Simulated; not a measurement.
## AlGa₃N₄: geometry relaxation (part 2 of 2)

The same run, continued: AlGa₃N₄ (8 atoms in the cell); DFT PBEsol, scalar-relativistic, plane waves, PAW, no spin polarisation; cutoff 420 eV, 6×8×6 k-mesh, Gaussian smearing of 0.02 eV. The structure derives from a Materials Project entry. It belongs to a series of runs on one base structure; here: uniaxial strain along c, a, b and atoms relaxed: -3.0 %.

Geometry of the input (Å; fractional positions):
```
5.1809  0.0000  0.0001
0.0000  3.1887  0.0000
-0.0034  0.0000  5.3141
Al 0.0002  0.5000  0.6679
Ga 0.4985  0.5000  0.3343
Ga 0.4984  0.0000  0.8308
Ga 0.9991  0.0000  0.1669
N  0.1204  0.5000  0.3381
N  0.1182  0.0000  0.8243
N  0.6210  0.0000  0.1683
N  0.6320  0.5000  0.6694
```

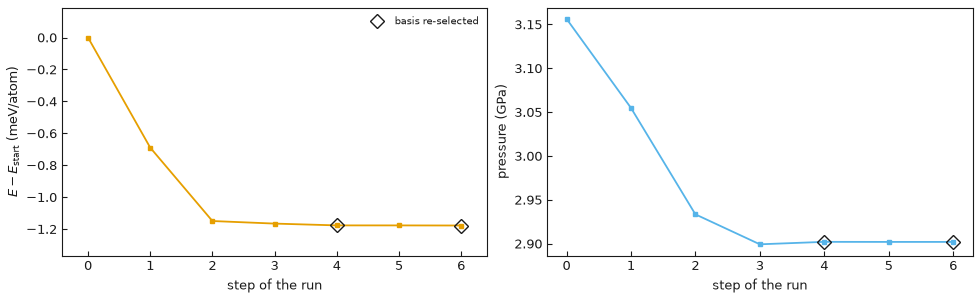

Figure 1. Progress of the relaxation, step by step (the first geometry is step 0 here and step 1 in the log). The largest moves relative to the cell, 0.014 Å, are those of N6 and N8. Largest moves by element: N 0.014 Å, Ga 0.005 Å, Al 0.004 Å. Over 4 geometry steps the energy falls by 1.2 meV per atom. Largest force component: 0.21 eV/Å at the start, 0.00036 eV/Å at the end. The pressure goes from 3.16 to 2.90 GPa. The energy change given includes the shifts at the re-selections in mid-walk, which come without any move. A last SCF at the same geometry on a re-selected plane-wave basis shifts the energy by next to nothing (0.0 meV per atom). (Atoms are counted from 1 in the order of the input.)

```
basis re-selected at this cell: Δ(F+E_penalty+E_count) = -4.609e-6 eV, ΔP = +0.000 GPa vs the last step (what re-selecting the basis moved, of the pressure what is left beyond the Pulay correction that the steps carried, after the strain that the cell walked since its last selection, with what the two solves' SCF thresholds leave and, on support functions, any second-order correction that the steps lacked; it is no measure of the basis error at this ecutwfc). This SCF's stress stands 4.80e-4 GPa from its target on what of the cell is left free (relax.cell.stress_tol is 1.50e-2 GPa) and its largest allowed force component is 3.63e-4 eV/Å (relax.f_tol is 8.00e-3 eV/Å): within both
SCF converged after 7 iterations
Free energy (F): -13274.394863 eV
Harris-Foulkes:  -13274.394863 eV  (|F-HF|=3.64e-12)
Internal energy: -13274.394863 eV  (E = F + TS)
E sigma→0 (E₀):  -13274.394863 eV
Fermi energy:    10.511847 eV
--- Per-component energies (eV) ---
  E_band       = -6.594849
  E_kinetic    = 901.378367
  E_local      = -6563.610623  (includes V_loc(G=0)·N_el)
  E_nonlocal   = 1482.561685
  E_hartree    = 3008.969236
  E_xc         = -484.673836
  E_vxc        = -510.248455  (∫ρ·V_xc dr)
  E_paw        = -6805.782866  (= ΣΔE_a)
  E_vpaw       = -1334.614445  (= ΣTr[D̂ρ^β])
  E_aug_tail   = 0.000101  (compensation charges beyond the density's cutoff)
  E_ewald      = -4815.957396
  E_core_change = 2.720468  (= ΣΔE_core)
  E_smearing   = -0.000000  (= −TS)
  E_closure    = 0.000000  (closes the sum)
  Σ components = -13274.394863   (vs F -13274.394863, Δ=0.00e0)
--- Forces (eV/Å), atoms counted from 1 ---
  atom   1  Al     0.00010401     0.00000000     0.00025762
  atom   2  Ga     0.00009233     0.00000000    -0.00019088
  atom   3  Ga    -0.00005151     0.00000000     0.00013928
  atom   4  Ga    -0.00001944     0.00000000    -0.00020043
  atom   5  N      0.00018262    -0.00000000     0.00008758
  atom   6  N     -0.00036476    -0.00000000    -0.00015202
  atom   7  N     -0.00013919    -0.00000000     0.00020560
  atom   8  N      0.00018444    -0.00000000    -0.00014440
  max |Σ_I F_I| component: 1.15e-5 eV/Å
--- Stress (GPa, compression-positive) ---
       -0.000440       0.000000      -0.061869
        0.000000      -0.000066       0.000000
       -0.061838       0.000000       8.706673
  P = ⅓ Tr σ = 2.9021 GPa (29.021 kbar)
--- Band table (eV; the first three rows and the last of 100) ---
  k-point 0: bands = ["-6.6989", "-5.7238", "-5.5164", "-5.2392", "-4.1042", "-4.0847", "-4.0569", "-4.0351", "-3.9896", "-3.9317", "-3.9232", "-3.8829", "-3.8199", "-3.7748", "-3.7602", "-3.7028", "-2.8406", "-2.7156", "-2.0941", "2.1546", "2.9817", "4.2846", "5.1878", "6.3282", "7.1065", "7.9395", "8.2031", "8.4266", "9.0792", "9.1525", "9.3640", "11.6597", "13.9208", "14.2221", "14.6352", "15.5291", "18.3951", "18.8588", "19.0286"]
  k-point 1: bands = ["-6.6198", "-5.7432", "-5.5218", "-5.2516", "-4.0936", "-4.0828", "-4.0443", "-4.0306", "-3.9843", "-3.9330", "-3.9290", "-3.8843", "-3.8237", "-3.7865", "-3.7657", "-3.7096", "-3.0835", "-2.7070", "-2.0358", "2.2697", "3.2454", "4.4169", "5.0022", "6.4241", "7.4510", "7.8770", "7.9546", "8.1809", "8.7587", "9.0552", "9.0843", "12.1807", "14.0913", "14.4772", "14.8265", "15.6224", "18.2232", "18.6394", "19.1880"]
  k-point 2: bands = ["-6.4046", "-5.8527", "-5.5209", "-5.2770", "-4.0748", "-4.0747", "-4.0114", "-4.0053", "-3.9739", "-3.9403", "-3.9342", "-3.8863", "-3.8340", "-3.8099", "-3.7813", "-3.7189", "-3.5086", "-2.5869", "-2.1028", "2.5962", "3.6382", "4.3937", "5.5100", "6.6938", "6.8447", "7.5560", "7.6979", "8.0585", "8.3075", "8.8909", "8.8984", "13.0791", "14.2219", "14.9189", "15.3577", "16.0131", "17.6146", "18.1964", "18.6931"]
  k-point 99: bands = ["-5.6821", "-5.5035", "-5.4126", "-5.0561", "-4.0711", "-4.0383", "-3.9574", "-3.9520", "-3.9104", "-3.9022", "-3.8581", "-3.8187", "-3.8164", "-3.7399", "-3.7254", "-2.9994", "-2.5670", "-2.4794", "-2.3703", "2.3813", "2.5119", "2.5532", "3.2997", "7.0817", "7.3394", "7.4101", "7.4386", "7.4772", "7.5902", "7.6273", "7.6436", "13.5941", "13.6433", "13.7479", "14.1440", "16.6151", "17.3022", "17.4753", "18.3369"]
--- Relaxed structure (5 steps of the walk, 5 accepted, 2 SCFs on fresh bases) ---
  F+E_penalty+E_count = -13274.39486305 eV   max|allowed force component| = 3.633e-4 eV/Å   (the final SCF, on the basis selected at the relaxed cell)
  cell:  # Å, volume = 87.8207 Å³
    - [5.165992684065226, -3.795507245104403e-86, 0.00011677965419745475]
    - [-2.3360371107255844e-86, 3.1989713230222914, 2.7130004779265586e-89]
    - [-0.0033478985367996843, 6.977389010515767e-89, 5.314139397535477]
  atoms:
    - { symbol: Al, position: [-0.00023355389879613269, 0.5000000000000001, 0.6684431170019316] }
    - { symbol: Ga, position: [0.4978062205647776, 0.5000000000000001, 0.33373721834872827] }
    - { symbol: Ga, position: [0.4977462641309171, -2.85968692431629e-19, 0.8300181919343748] }
    - { symbol: Ga, position: [0.9982929166935394, 2.42378059655811e-19, 0.16752583729112222] }
    - { symbol: N, position: [0.12100084257786901, 0.5000000000000001, 0.33584738547937815] }
    - { symbol: N, position: [0.11876251951666392, -8.86559535826245e-19, 0.8219230015625063] }
    - { symbol: N, position: [0.6214656580659663, 8.832785004195211e-19, 0.17069178204423754] }
    - { symbol: N, position: [0.6327591422490638, 0.5000000000000001, 0.6718144663377208] }
```

**Trajectory as extended XYZ (Å, eV, eV/Å), 7 frames, from step=1 to step=7**
```
8
Lattice="5.1809 0.0000 0.0001 0.0000 3.1887 0.0000 -0.0034 0.0000 5.3141" Properties=species:S:1:pos:R:3:forces:R:3 step=1 energy=-13274.38544 pressure_GPa=3.16
Al   -0.0013    1.5944    3.5493   -0.1312   0.0000   0.1812
Ga    2.5813    1.5944    1.7766   -0.1387   0.0000  -0.1721
Ga    2.5793    0.0000    4.4150   -0.1291   0.0000  -0.1925
Ga    5.1755    0.0000    0.8869   -0.1234   0.0000   0.1733
N     0.6225    1.5944    1.7969    0.1387   0.0000  -0.2074
N     0.6096    0.0000    4.3806    0.1092   0.0000  -0.1964
N     3.2167    0.0000    0.8945    0.1265   0.0000   0.2149
N     3.2720    1.5944    3.5572    0.1479   0.0000   0.1991
8
Lattice="5.1679 0.0000 0.0001 0.0000 3.1971 0.0000 -0.0033 0.0000 5.3141" Properties=species:S:1:pos:R:3:forces:R:3 step=2 energy=-13274.39096 pressure_GPa=3.05
Al   -0.0003    1.5985    3.5496   -0.1073   0.0000   0.1277
Ga    2.5749    1.5985    1.7761   -0.0952   0.0000  -0.1176
Ga    2.5730    0.0000    4.4140   -0.0895   0.0000  -0.1277
Ga    5.1625    0.0000    0.8877   -0.0949   0.0000   0.1144
N     0.6206    1.5985    1.7913    0.1019   0.0000  -0.1367
N     0.6076    0.0000    4.3748    0.0850   0.0000  -0.1294
N     3.2079    0.0000    0.9004    0.0936   0.0000   0.1376
N     3.2640    1.5985    3.5630    0.1063   0.0000   0.1317
8
Lattice="5.1652 0.0000 0.0001 0.0000 3.1991 0.0000 -0.0033 0.0000 5.3141" Properties=species:S:1:pos:R:3:forces:R:3 step=3 energy=-13274.39464 pressure_GPa=2.93
Al   -0.0022    1.5995    3.5509   -0.0300   0.0000   0.0169
Ga    2.5714    1.5995    1.7745   -0.0312   0.0000  -0.0005
Ga    2.5698    0.0000    4.4116   -0.0339   0.0000   0.0038
Ga    5.1568    0.0000    0.8896   -0.0225   0.0000  -0.0047
N     0.6223    1.5995    1.7838    0.0344   0.0000  -0.0035
N     0.6094    0.0000    4.3668    0.0293   0.0000   0.0043
N     3.2082    0.0000    0.9085    0.0254   0.0000  -0.0091
N     3.2651    1.5995    3.5713    0.0287   0.0000  -0.0072
8
Lattice="5.1662 0.0000 0.0001 0.0000 3.1988 0.0000 -0.0033 0.0000 5.3141" Properties=species:S:1:pos:R:3:forces:R:3 step=4 energy=-13274.39477 pressure_GPa=2.90
Al   -0.0034    1.5994    3.5524   -0.0028   0.0000  -0.0026
Ga    2.5707    1.5994    1.7734    0.0002   0.0000   0.0013
Ga    2.5685    0.0000    4.4108    0.0028   0.0000  -0.0003
Ga    5.1568    0.0000    0.8905   -0.0003   0.0000   0.0007
N     0.6241    1.5994    1.7849   -0.0016   0.0000   0.0004
N     0.6108    0.0000    4.3680   -0.0002   0.0000   0.0000
N     3.2101    0.0000    0.9070    0.0005   0.0000  -0.0005
N     3.2667    1.5994    3.5700    0.0015   0.0000   0.0010
8
Lattice="5.1662 0.0000 0.0001 0.0000 3.1988 0.0000 -0.0033 0.0000 5.3141" Properties=species:S:1:pos:R:3:forces:R:3 step=5 energy=-13274.39486 pressure_GPa=2.90
Al   -0.0034    1.5994    3.5524   -0.0028   0.0000  -0.0026
Ga    2.5707    1.5994    1.7734    0.0000   0.0000   0.0014
Ga    2.5685    0.0000    4.4108    0.0026   0.0000  -0.0002
Ga    5.1568    0.0000    0.8905   -0.0005   0.0000   0.0006
N     0.6241    1.5994    1.7849   -0.0015   0.0000   0.0005
N     0.6108    0.0000    4.3680   -0.0002   0.0000   0.0000
N     3.2101    0.0000    0.9070    0.0007   0.0000  -0.0006
N     3.2667    1.5994    3.5700    0.0016   0.0000   0.0009
8
Lattice="5.1660 0.0000 0.0001 0.0000 3.1990 0.0000 -0.0033 0.0000 5.3141" Properties=species:S:1:pos:R:3:forces:R:3 step=6 energy=-13274.39486 pressure_GPa=2.90
Al   -0.0034    1.5995    3.5522    0.0001   0.0000   0.0003
Ga    2.5705    1.5995    1.7736    0.0001   0.0000  -0.0002
Ga    2.5686    0.0000    4.4109   -0.0001   0.0000   0.0001
Ga    5.1566    0.0000    0.8904    0.0000   0.0000  -0.0002
N     0.6240    1.5995    1.7848    0.0002   0.0000   0.0001
N     0.6108    0.0000    4.3678   -0.0004   0.0000  -0.0002
N     3.2099    0.0000    0.9072   -0.0001   0.0000   0.0002
N     3.2666    1.5995    3.5702    0.0002   0.0000  -0.0001
8
Lattice="5.1660 0.0000 0.0001 0.0000 3.1990 0.0000 -0.0033 0.0000 5.3141" Properties=species:S:1:pos:R:3:forces:R:3 step=7 energy=-13274.39486 pressure_GPa=2.90
Al   -0.0034    1.5995    3.5522    0.0001   0.0000   0.0003
Ga    2.5705    1.5995    1.7736    0.0001   0.0000  -0.0002
Ga    2.5686    0.0000    4.4109   -0.0001   0.0000   0.0001
Ga    5.1566    0.0000    0.8904    0.0000   0.0000  -0.0002
N     0.6240    1.5995    1.7848    0.0002   0.0000   0.0001
N     0.6108    0.0000    4.3678   -0.0004   0.0000  -0.0002
N     3.2099    0.0000    0.9072   -0.0001   0.0000   0.0002
N     3.2666    1.5995    3.5702    0.0002   0.0000  -0.0001
```

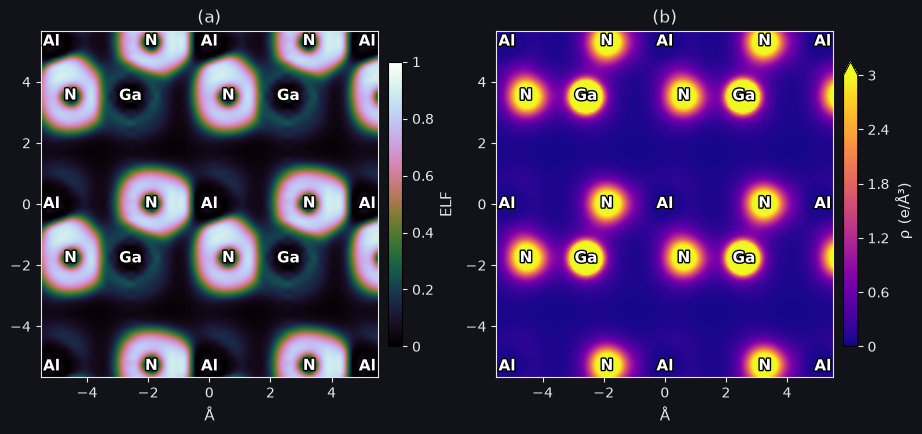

Figure 2. (a) ELF; (b) valence pseudo-density on the (010) plane of the conventional cell. The section cuts through Al, Ga and N sites. Ga–N (1.95 Å): the density is about 0.77 e/Å³ at the midpoint; the ELF is about 0.50 at the midpoint. Away from the nuclei the density in this plane falls to 0.04 e/Å³ at its lowest. The fields are those of the smooth PAW valence density.

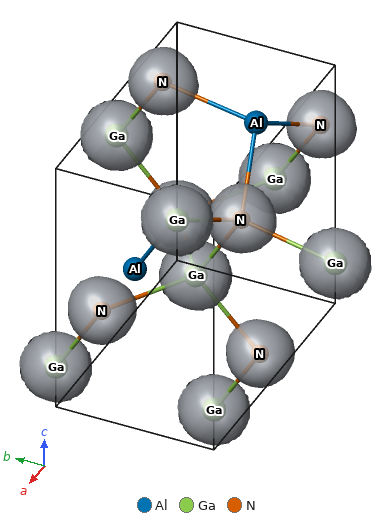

Figure 3. Isosurface of the valence charge density (pseudo) at 1.5 e/Å³ (grey), seen at an oblique angle. Sticks mark near contacts. The outline is the cell set on symmetry axes. At this value the density breaks into separate islands; it holds about 60 % of the electrons treated as valence (semicore included). It is pinched off along the Al–N (1.88 Å) and Ga–N (1.92 Å) contacts. On the grid the lowest density along these lines, outside the cores, is 0.59 e/Å³ (Al–N, 1.88 Å) and 0.78 e/Å³ (Ga–N, 1.92 Å).

**Summary**

| quantity | value |
| --- | --- |
| outcome | converged |
| space group (tolerance 0.01 Å) | Pm (6) |
| electrons treated | 62 |
| free energy | −13274.3949 eV |
| Fermi energy | 10.512 eV |
| gap on the k-point mesh | 2.30 eV |
| pressure | 2.90 GPa |
| final volume | 87.82 Å³ |
| largest force (length of the vector) at the end | under 0.001 eV/Å |
| final cell | a = 5.166 Å, b = 3.199 Å, c = 5.314 Å, α = 90.00°, β = 90.03°, γ = 90.00° |
| hardware | 2 threads of Intel Xeon @ 2.50GHz (Skylake/Cascade Lake), 192 GiB of memory available, shared host |
| wall time | 2.5 min (CPU time 5 min) |
| peak memory | 0.61 GiB |
